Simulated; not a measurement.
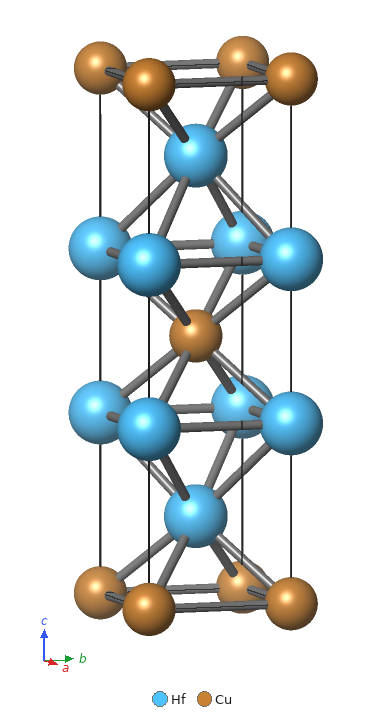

This ball-and-stick model is shown slightly off an axis. The frame is the conventional unit cell; atoms at its boundary are shown with their periodic copies.

Hf2Cu, space group I4/mmm (No. 139), a = 3.181 Å, b = 3.181 Å, c = 11.187 Å, α = 90.00°, β = 90.00°, γ = 90.00°. Origin of the cell: a structure as deposited in the Crystallography Open Database. Earlier steps of the study may have refined or changed the cell and positions. It was run through an electronic-structure code as a DFT input.

This one geometry was computed with an electronic-structure code (DFT, plane waves, PAW) at three levels of theory: PBEsol, r2SCAN and PBE.

> Which level gives the highest pressure at this volume, and what does that say about its equilibrium volume?

Highest: PBE (0.0 GPa), which points to the largest equilibrium volume. Lowest, with the smallest volume: PBEsol (-5.2 GPa). Levels within 0.5 GPa of each other can't be told apart.

> How does the band gap change with the level of theory?

All levels give a metal.

> Collect the results in a table.

| level | cutoff (eV) | k-mesh of the run's cell | gap (eV) | pressure (GPa) |
| --- | --- | --- | --- | --- |
| PBEsol | 420 | 18×18×18 | metal | -5.2 |
| r2SCAN | 500 | 18×18×18 | metal | -2.2 |
| PBE | 420 | 18×18×18 | metal | 0.0 |

Gaps are taken on the k-mesh or band path of each run.

Wall times with 3 atoms in the input: PBE single point, 2.7 min; PBEsol single point, 2.8 min; r2SCAN single point, 4.3 min. They ran on one thread of Intel Xeon Platinum 8488C (Sapphire Rapids). Launch command: `dft run input.yaml --threads 1 --pin off --max-ram 2560MiB --backend cpu --events-out ev --progress --plain --runs-dir out`. This isn't a like-for-like benchmark. The hosts were shared, so the times are rough. The program was a development build.
